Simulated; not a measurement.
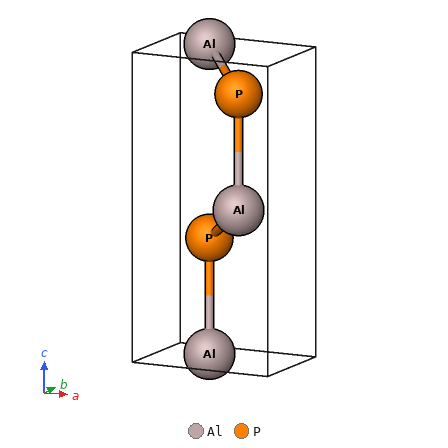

System: substitution (removed Al, added Mg) in AlP. The picture shows the cell.

The given structure:
```xyz
4
Lattice="3.8876 0.0000 0.0000 -1.9438 3.3668 0.0000 0.0000 0.0000 6.3808" Properties=species:S:1:pos:R:3 pbc="T T T"
Al    0.0000    2.2445    0.0000
Al    1.9438    1.1223    3.1904
P     0.0000    2.2445    2.3928
P     1.9438    1.1223    5.5832
```

How it was computed, with an electronic-structure code: charge states of a point defect in a periodic supercell, each relaxed, energies over the elements' standard states with the Fermi level at the host's valence band top, point-charge and potential alignment terms added, no band filling term, levels over that top; plane waves with PAW datasets; energies extrapolated to zero smearing. Level: PBE, allowed.

host atoms in supercell 48; wave cutoff 420 eV; k mesh 2×2×2; occupations Gaussian; smearing width 0.01 eV; k shift (0.5, 0.5, 0.5) (mesh steps); start displacement 0 Å; defect kind substitution; removed element Al; added element Mg; defect place (0.3333, 0.6667, 0) (fraction of the host cell vector); host gap 1.962 eV; static dielectric xx yy zz (10.22, 10.22, 10.99).

Describe the result: the formation energy of each charge state against the Fermi level.

The stable charge changes at 0.07 eV (0/−1) above the valence band top. Of the charges run, the lowest is 0 at the valence band top, −1 at mid-gap and −1 at the conduction band bottom, 1.96 eV higher. With the Fermi level at mid-gap the formation energy is 0.4 eV against the elements' standard states.

| charge | formation energy with the Fermi level at the valence band top (eV) |
| --- | --- |
| +1 | 1.56 |
| 0 | 1.32 |
| −1 | 1.39 |

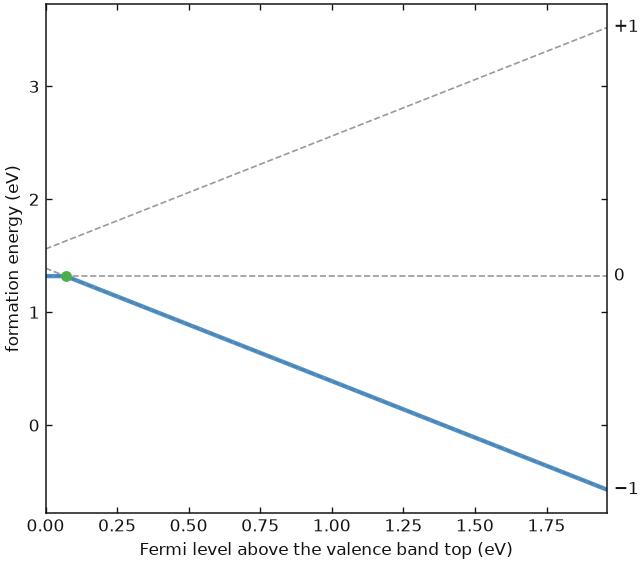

The thick line follows the lowest charge state; the axis spans the host's computed gap.

Limits of the calculation: a crossing between the sampled k points may be missed; bands overlap; charged cell in a neutralising background; coarse k mesh; narrow smearing for a metal; small supercell; starting moments lost; symmetry that the supercell leaves at the site kept.

Wall-clock times with 48 atoms in the input: PBE single point, 4.6 s on 4 threads of Intel Xeon 6975P-C (Granite Rapids); PBE relaxation (3 runs), 48 s to 3.6 min each on 4 threads of Arm Neoverse V1. Launch command: `dft run input.yaml --threads 4 --pin off --max-ram 6144MiB --backend cpu --events-out ev --progress --plain --runs-dir out`. This isn't a like-for-like benchmark. The machines were shared, so the times are rough. The program was a development build.
